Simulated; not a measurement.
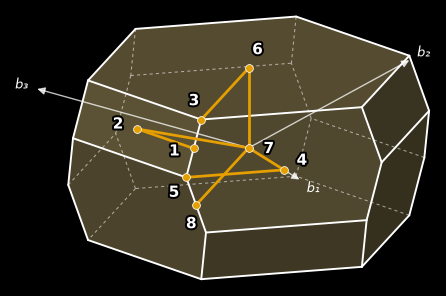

The first Brillouin zone of a rhombohedral lattice (hR; extended symbol hR1) is drawn with its special points numbered. Crystal: AgBiS₂, the end point of a relaxation with the program, DFT PBE, scalar-relativistic, plane waves, PAW. All values are computed from the atomic coordinates in the standard setting (tolerance 0.002 Å).

a = 4.048 Å, b = 4.048 Å, c = 19.095 Å, α = 90.00°, β = 90.00°, γ = 120.00°.

Labels and path follow the convention of Hinuma et al. (2017), as computed by seekpath; the arrows show the directions of the reciprocal primitive vectors b₁, b₂, b₃, in which coordinates are given.

Question: Give the label and coordinates of each numbered point.

Answer:
```json
{"no.": "1", "label": "S₂", "coordinates": "(0.655, 0, 0.345)"}
{"no.": "2", "label": "F", "coordinates": "(1/2, 0, 1/2)"}
{"no.": "3", "label": "H₂", "coordinates": "(0.811, 0.189, 1/2)"}
{"no.": "4", "label": "L", "coordinates": "(1/2, 0, 0)"}
{"no.": "5", "label": "H₀", "coordinates": "(1/2, −0.189, 0.189)"}
{"no.": "6", "label": "T", "coordinates": "(1/2, 1/2, 1/2)"}
{"no.": "7", "label": "Γ", "coordinates": "(0, 0, 0)"}
{"no.": "8", "label": "S₀", "coordinates": "(0.345, −0.345, 0)"}
```

Timing: the PBE cell relaxation behind this (4 atoms in its input) took 52 s of wall time on one thread of Arm Neoverse V1. Command: `dft run input.yaml --threads 1 --pin off --max-ram 2560MiB --backend cpu --events-out ev --progress --plain --runs-dir out`. The host was shared, and the program was a development build.
